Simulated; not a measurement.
# Zr₆H₃N₇: geometry relaxation (part 1 of 4)

Zr₆H₃N₇ (slab, 32 atoms in the cell), computed with DFT PBE+D3(BJ), scalar-relativistic, plane waves, PAW, no spin polarisation.

The structure derives from an entry of the Crystallography Open Database. The input holds or restrains some coordinates. Forces given for the steps count only the free coordinates. It belongs to a series of runs on one base structure; here: 2 NH3 a cell, inverted, over a top N site.

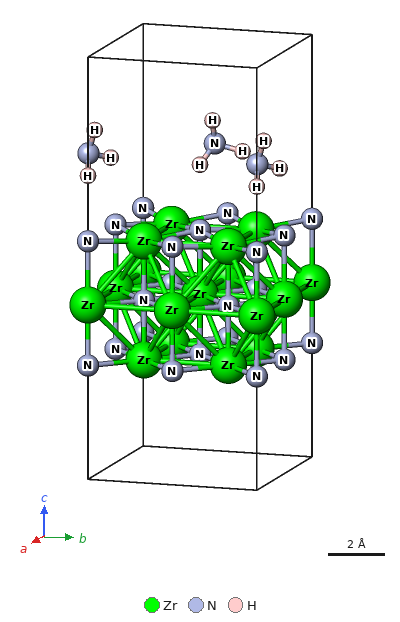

The input geometry (ball-and-stick view of the cell of the calculation, with the vacuum cut short, seen slightly off an axis). An atom can appear more than once, as a periodic image.

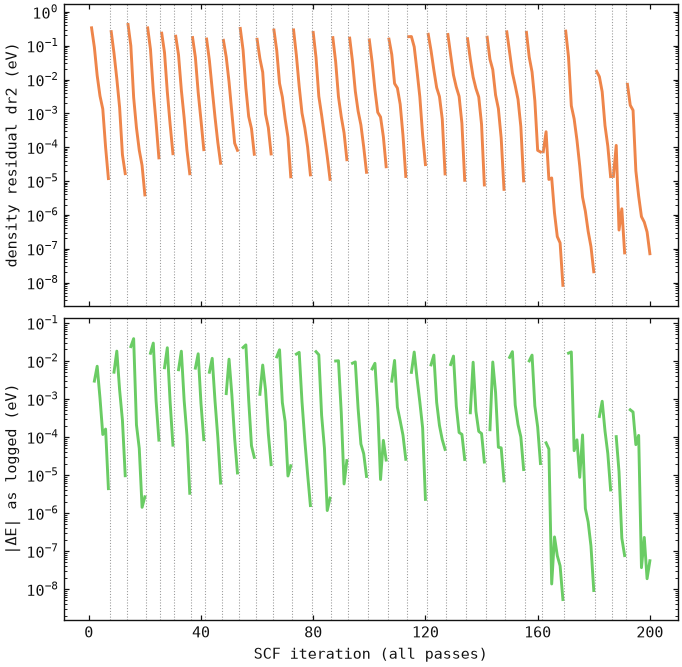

Convergence of the self-consistent field: density residual dr2 and size of the energy change against the SCF iteration. The dotted lines part the SCF passes of the relaxation: geometry steps, rejected trials and re-solves on a re-selected basis. The 30 passes take 5 to 11 iterations each, 200 in all.

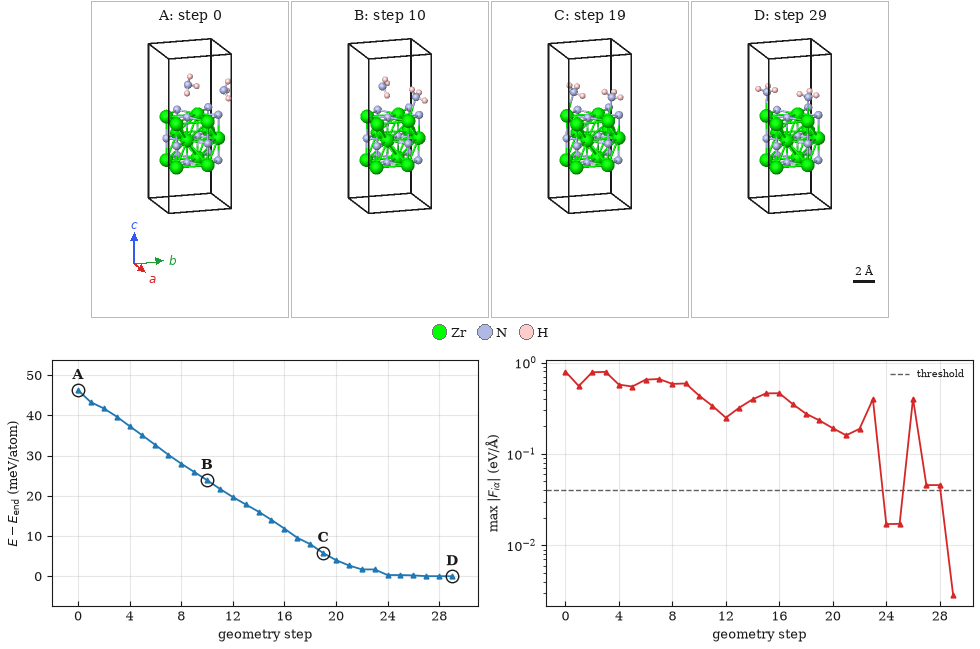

Frames of the restrained relaxation (ball-and-stick view of the cell of the calculation, with the vacuum cut short (origin shifted), seen slightly off an axis) above the curves, on which the letters mark them (the first geometry is step 0 here and step 1 in the log).

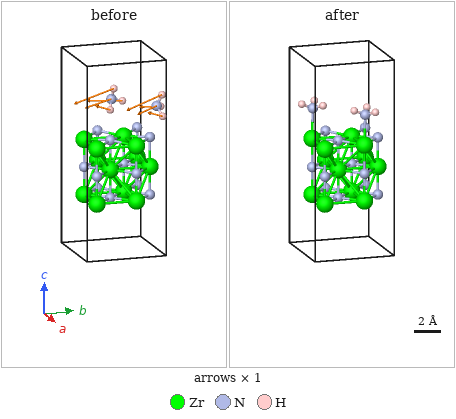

Before (left) and after (right) the restrained relaxation, at one scale (ball-and-stick view of the cell of the calculation, with the vacuum cut short (origin shifted), seen slightly off an axis). The orange arrows give the displacements, at true length. H28 moves most: 3.38 Å. By element the largest moves are H 3.38 Å, N 2.22 Å, Zr 0.07 Å. The cell stays as it was. Distances before and after: Zr20–N25 3.912 → 2.424 Å, Zr17–N29 3.668 → 2.424 Å, N13–Zr17 2.198 → 2.287 Å, Zr10–Zr17 3.140 → 3.188 Å. New bonds form: Zr17–N29 (3.67 → 2.42 Å), Zr20–N25 (3.91 → 2.42 Å). Among the angles that change: Zr17–N21–Zr20 170.0° → 174.9°, Zr12–N21–Zr17 85.0° → 87.4°. Over 29 geometry steps the energy falls by 46.3 meV per atom. Largest force component: 0.8 eV/Å at the start, 0.0029 eV/Å at the end. (Atoms are counted from 1 in the order of the input.)

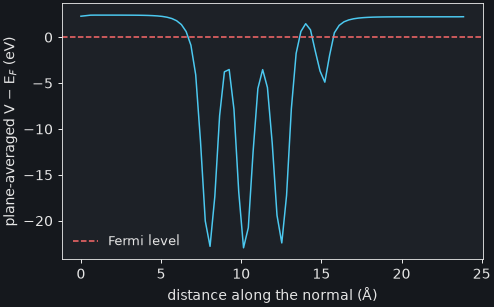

Plane average of the electrostatic potential energy of an electron across the cell, from the Fermi level. The vacuum level lies 2.23 eV above the Fermi level on the upper side and 2.41 eV on the lower.

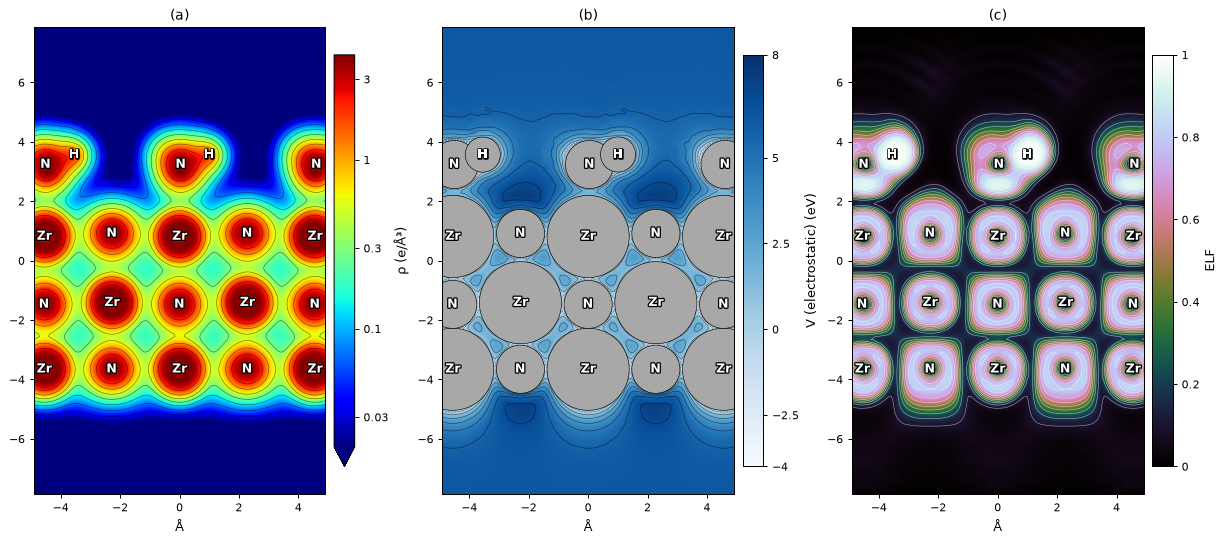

(a) valence electron density; (b) electrostatic potential (local pseudopotential plus Hartree) felt by an electron; (c) electron localisation function on the (11̄0) plane of the calculation cell, a cut from vacuum to vacuum. Grey discs, where drawn, cover atomic cores. Zr–N (2.18 Å): ρ is about 0.59 e/Å³ halfway; the ELF is about 0.25 at the midpoint. Zr–N (2.24 Å): the density is about 0.51 e/Å³ at the midpoint; the ELF peaks at about 0.80 in the valence shell of N, 0.6 Å from its nucleus, and drops to about 0.15 between the two atoms. Zr–N (2.28 Å): ρ at the midpoint is about 0.46 e/Å³; the ELF peaks at about 0.80 in the valence shell of N, 0.7 Å from its nucleus, and drops to about 0.15 between the two atoms. Zr–N (2.33 Å): ρ is about 0.43 e/Å³ halfway; the ELF peaks at about 0.80 in the valence shell of N, 0.6 Å from its nucleus, and drops to about 0.15 between the two atoms. The density dies away to nearly zero in the vacuum. The strong features right at Zr lie inside the PAW spheres (semicore, d or f shells) and say nothing about bonding. In a PAW calculation such maps are meaningful between the atoms, not at the nuclei.

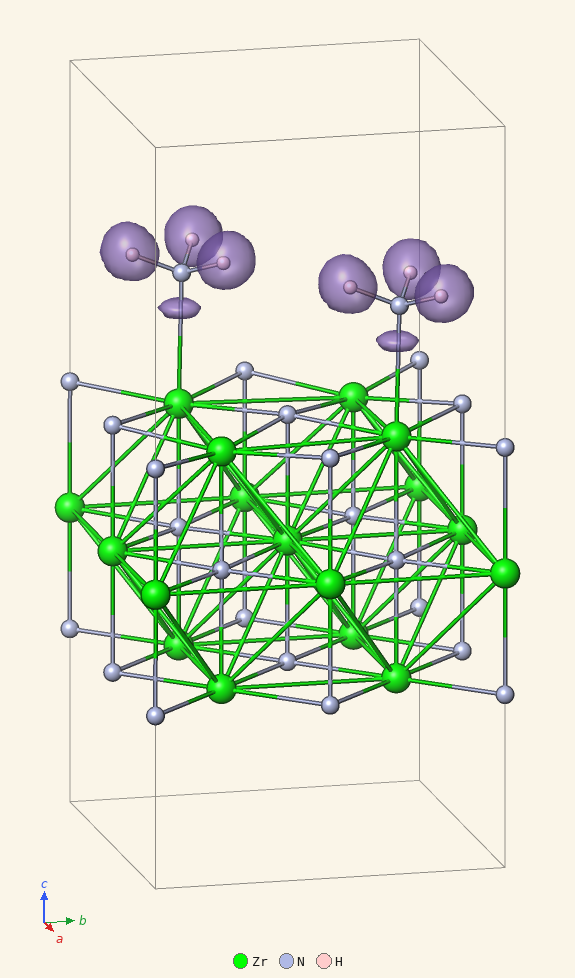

Isosurface of the ELF at 0.9 (purple), seen slightly off an axis. Core shells and regions of very low density are left out. Sticks mark near contacts. Along the contacts the grid gives the following. Zr–N (2.18 Å): the ELF is about 0.25 at the midpoint.

These pictures come from the run below.

Input:
```yaml
crystal:
  lattice:
    - [6.4475937667, 0.0, 0.0]
    - [0.0, 6.4475937667, 0.0]
    - [0.0, 0.0, 24.1646372748]
  atoms:
    - { symbol: Zr, position: [0.25, 0.25, 0.3310622836] }
    - { symbol: Zr, position: [0.25, 0.75, 0.3310622836] }
    - { symbol: Zr, position: [0.75, 0.25, 0.3310622836] }
    - { symbol: Zr, position: [0.75, 0.75, 0.3310622836] }
    - { symbol: "N", position: [0.5, 0.5, 0.3310622836] }
    - { symbol: "N", position: [0.5, 0.0, 0.3310622836] }
    - { symbol: "N", position: [0.0, 0.5, 0.3310622836] }
    - { symbol: "N", position: [0.0, 0.0, 0.3310622836] }
    - { symbol: Zr, position: [0.5, 0.5, 0.423786423] }
    - { symbol: Zr, position: [0.5, 0.0, 0.423786423] }
    - { symbol: Zr, position: [0.0, 0.5, 0.423786423] }
    - { symbol: Zr, position: [0.0, 0.0, 0.423786423] }
    - { symbol: "N", position: [0.75, 0.75, 0.4222211125] }
    - { symbol: "N", position: [0.75, 0.25, 0.4222211125] }
    - { symbol: "N", position: [0.25, 0.75, 0.4222211125] }
    - { symbol: "N", position: [0.25, 0.25, 0.4222211125] }
    - { symbol: Zr, position: [0.75, 0.75, 0.5131603604] }
    - { symbol: Zr, position: [0.75, 0.25, 0.5131603604] }
    - { symbol: Zr, position: [0.25, 0.75, 0.5131603604] }
    - { symbol: Zr, position: [0.25, 0.25, 0.5131603604] }
    - { symbol: "N", position: [0.0, 0.0, 0.5214179805] }
    - { symbol: "N", position: [0.0, 0.5, 0.5214179805] }
    - { symbol: "N", position: [0.5, 0.0, 0.5214179805] }
    - { symbol: "N", position: [0.5, 0.5, 0.5214179805] }
    - { symbol: "N", position: [0.3856314239, 0.5504968027, 0.6490466291] }
    - { symbol: H, position: [0.5, 0.5, 0.6215643213] }
    - { symbol: H, position: [0.3478539724, 0.7020285691, 0.6375670444] }
    - { symbol: H, position: [0.4551788637, 0.5595164782, 0.6880043833] }
    - { symbol: "N", position: [0.8803517107, 0.9637455498, 0.6494604569] }
    - { symbol: H, position: [1.0, 1.0, 0.6219781491] }
    - { symbol: H, position: [0.7529292091, 1.0540368457, 0.6379808723] }
    - { symbol: H, position: [0.9272145086, 1.0159190978, 0.6884182112] }
basis:
  ecutwfc: 420
kpoints:
  mp_grid: { grid: [3, 3, 1] }
hamiltonian:
  xc: pbe
  dispersion: d3bj
scf:
  occupations: { method: gaussian, width: 0.1 }
output:
  forces: true
  eigenvalues: true
  write_density: true
  write_potential: true
  elf: true
  volumetric_format: npy
relax:
  adjacent_minimum: "off"
  f_tol: 0.04
  max_steps: 100
  constraints: [{ sites: [0, 1, 2, 3, 4, 5, 6, 7] }]
efield:
  axis: 3
  dipole_correction: true
  ramp_width: 0.04
```

Command:
```bash
dft run input.yaml --threads 4 --pin off --max-ram 10240MiB --backend cpu --events-out ev --progress --plain --runs-dir out
```

The program's output:
```
Engine: dft, aarch64-unknown-linux-gnu
Pseudopotentials: kind: paw
Pseudopotential: Zr, paw, valence charge 12, recommended cutoff 420 eV (normal), Zr.paw
Pseudopotential: N, paw, valence charge 5, recommended cutoff 420 eV (normal), N.paw
Pseudopotential: H, paw, valence charge 1, recommended cutoff 420 eV (normal), H.paw
Functional definition: PBE
  parameter kappa = 0.804
  parameter beta = 0.06672455060314922
  exchange = pbe_x(kappa = kappa, mu = beta*pi^2/3)
  correlation = pbe_c(beta = beta)
Crystal: 32 atoms, lattice volume = 1004.559 Å³
Basis set: ecut = 420 eV, 19565 PW (Γ), exchange–correlation on 90×90×324 points (8 copies of the dense FFT grid, shifted against one another)
Bands: 142, of which v1, the nominal top of the filled ones, is band 110 counted from 1 (109 counted from 0)
Symmetry: 1 space group operations
Space group: P1 (ITA 1), of the structure as read, at distance tolerance 1.0e-4 Å
k-points: 5 of 9 (time reversal used)
Non-local potential: Zr, projectors of the file, l = 0: 3, l = 1: 2, l = 2: 2, l = 3: 2
Non-local potential: N, projectors of the file, l = 0: 2, l = 1: 2, l = 2: 1
Non-local potential: H, projectors of the file, l = 0: 2, l = 1: 1
PAW form: soft (Blöchl's): semilocal exchange-correlation on the pseudo side does not see the compensation charge
PAW one-centre angular grid: Zr, 590 points (default); XC on 64 Gauss nodes
PAW one-centre angular grid: N, 110 points (default); XC on 64 Gauss nodes
PAW one-centre angular grid: H, 110 points (default); XC on 64 Gauss nodes
Initial density: superposition of atomic densities (neutral atoms: chi_scale 0, normalization atom), corrected by the library's trained network
Initial wavefunctions: pseudopotential atomic-orbital guess
Functional: x = pbe(κ = 0.804, μ = 0.2195149727645171), c = pbe(β = 0.06672455060314922)
SCF iter   1: F=—  HF=-55721.040781 eV  |F-HF|=—  |Δ(HF+E_count)|=         —  Δρ=2.59e-3  dr2=3.37e-1  ethr=1.77e-3  p=-0.005 e·Å  D=-8.55e-4 V/Å  ΔV_dip=0.02 eV  dr2_dipole=3.34e-2  V_vac-E_F(+/−)=2.58/2.56 eV  ⟨swp⟩=8.6  Hψ=3467  notcnv=0
efield: sawtooth ramp at fractional position 0.9897 (placed from the atoms, in the widest stretch of the axis that holds none; the zero of the levels goes with the place), width 0.0400; the density the first Hamiltonian is built on has a dipole p = -0.005 e·Å; the dipole correction subtracts the counter field D = -8.55e-4 V/Å, which shifts the + side's vacuum level by +0.02 eV against the − side's; the planar-averaged density in the ramp window peaks in size at 8.8e-5 e/Å³
preconditioner: auto → LDOS  [insulator: Δε(μ)=0.101 eV  Ē_g=8.974 eV  σ=0.100 eV  W_gap=0.52  n_scr=156 (ndim 8)  ℏωp=13.0 eV  f_vac=0.587  D(μ)=10.25/eV (n_scr^D=38)  ε∞_Penn≈3.1  β→1.0]
SCF iter   2: F=—  HF=-55721.043726 eV  |F-HF|=—  |Δ(HF+E_count)|=   2.94e-3  Δρ=1.82e-3  dr2=8.93e-2  ethr=1.53e-4  p=0.039 e·Å  D=7.08e-3 V/Å  ΔV_dip=-0.17 eV  dr2_dipole=2.93e-2  V_vac-E_F(+/−)=2.49/2.66 eV  ⟨swp⟩=2.0  Hψ=1113  notcnv=0  defer=71
SCF iter   3: F=—  HF=-55721.036487 eV  |F-HF|=—  |Δ(HF+E_count)|=   7.24e-3  Δρ=8.18e-4  dr2=1.31e-2  ethr=4.06e-5  p=0.051 e·Å  D=9.15e-3 V/Å  ΔV_dip=-0.22 eV  dr2_dipole=3.59e-3  V_vac-E_F(+/−)=2.45/2.67 eV  ⟨swp⟩=2.0  Hψ=886  notcnv=0  defer=71
SCF iter   4: F=—  HF=-55721.035427 eV  |F-HF|=—  |Δ(HF+E_count)|=   1.06e-3  Δρ=3.60e-4  dr2=3.27e-3  ethr=5.94e-6  p=0.058 e·Å  D=1.04e-2 V/Å  ΔV_dip=-0.25 eV  dr2_dipole=1.25e-3  V_vac-E_F(+/−)=2.42/2.67 eV  ⟨swp⟩=2.0  Hψ=968  notcnv=0  defer=59
SCF iter   5: F=—  HF=-55721.035311 eV  |F-HF|=—  |Δ(HF+E_count)|=   1.16e-4  Δρ=2.36e-4  dr2=1.34e-3  ethr=1.49e-6  p=0.067 e·Å  D=1.21e-2 V/Å  ΔV_dip=-0.29 eV  dr2_dipole=5.12e-4  V_vac-E_F(+/−)=2.39/2.68 eV  ⟨swp⟩=2.0  Hψ=935  notcnv=0  defer=57
SCF iter   6: F=—  HF=-55721.035150 eV  |F-HF|=—  |Δ(HF+E_count)|=   1.61e-4  Δρ=4.64e-5  dr2=1.00e-4  ethr=6.08e-7  p=0.073 e·Å  D=1.32e-2 V/Å  ΔV_dip=-0.32 eV  dr2_dipole=5.61e-5  V_vac-E_F(+/−)=2.37/2.69 eV  ⟨swp⟩=2.0  Hψ=861  notcnv=0  defer=57
SCF iter   7: F=-55721.035137 eV  HF=-55721.035145 eV  |F-HF|=8.51e-6  |Δ(HF+E_count)|=   4.37e-6  Δρ=2.47e-5  dr2=1.18e-5  ethr=1.82e-8  p=0.076 e·Å  D=1.36e-2 V/Å  ΔV_dip=-0.33 eV  dr2_dipole=3.70e-6  V_vac-E_F(+/−)=2.36/2.69 eV  ⟨swp⟩=28.2  Hψ=7950  notcnv=0
SCF 1 converged in 7 iterations: F = -55721.035137 eV  dr2 = 1.18e-5
  greatest PAW one-centre occupation: 0.996 electrons in one spin orbital (limit 2), on the Zr atom at site 9 (counted from 0), in its partial waves of l = 0
relax step   1: F+E_penalty+E_count = -55721.03513683 eV  Δ(F+E_penalty+E_count) = +0.000e0 eV  max|allowed force component| = 7.994e-1 eV/Å  Δτ_max = 0.0000 Å  (7 SCF iters, dr2 threshold 4.00e-5 eV, accepted)
Initial density: handed on by an earlier stage of this run
Initial wavefunctions: those handed on with the density
iter 1 solved again at ethr=1.14e-4 eV; its pass at ethr=3.10e-3 eV (dr2=2.50e-1 eV) is discarded
```

The PBE+D3(BJ) relaxation behind this (32 atoms in its input) took 19 min of wall time on 4 threads of Arm Neoverse V1, with a peak memory of 2.9 GiB. The host was shared with other jobs. The program was a development build.
